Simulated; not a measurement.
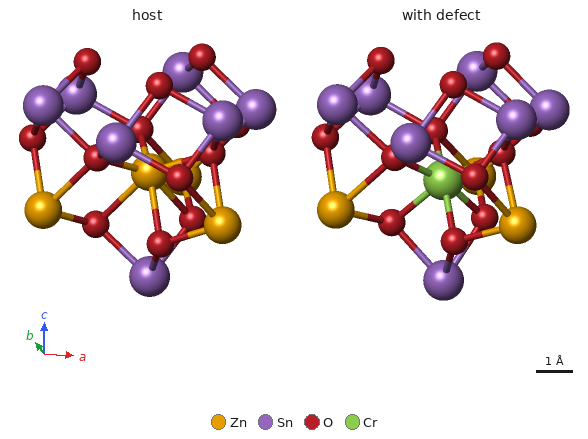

Left: perfect ZnSnO3. Right: the same region with one point defect, after relaxing the atoms in a supercell of 40 sites. The picture is a ball-and-stick view of the atoms within 3.8 Å of one point, seen slightly off an axis.

Level of theory: DFT PBE, scalar-relativistic, plane waves, PAW. (plane-wave cutoff 420 eV; k-point mesh 2 × 2 × 2; occupations gaussian; smearing width 0.01 eV; mesh shifted by (0.5, 0.5, 0.5); collinear spin) The cell is small and the k-mesh coarse, so the numbers are rough. The axes drawn are those of the host's conventional cell.

### Which defect is it?

A zinc atom is replaced by chromium.

The charge state of the cell is 0.

### How does the lattice respond?

In the host the Zn atom has 6 O at 2.05 to 2.34 Å; the Cr atom ends with 6 O at 2.03 to 2.10 Å. Of the host's atoms, an oxygen atom moves furthest from its site, by 0.13 Å. The Cr atom itself moves about 0.22 Å from where it was put, the exact value depending on how a shift of the host is counted. Relaxing the atoms from the host's sites lowers the energy by 0.51 eV. At a tolerance of 0.02 Å the relaxed supercell has space group R3.

Wall-clock times with 40 atoms in the input, where recorded: PBE single point, 3.1 s on 4 threads of Intel Xeon Platinum 8488C (Sapphire Rapids); PBE relaxation, 2 min on 4 threads of Intel Xeon 6975P-C (Granite Rapids). Each time covers all that its run computed. The machines were shared, so the times are rough. The program was a development build.
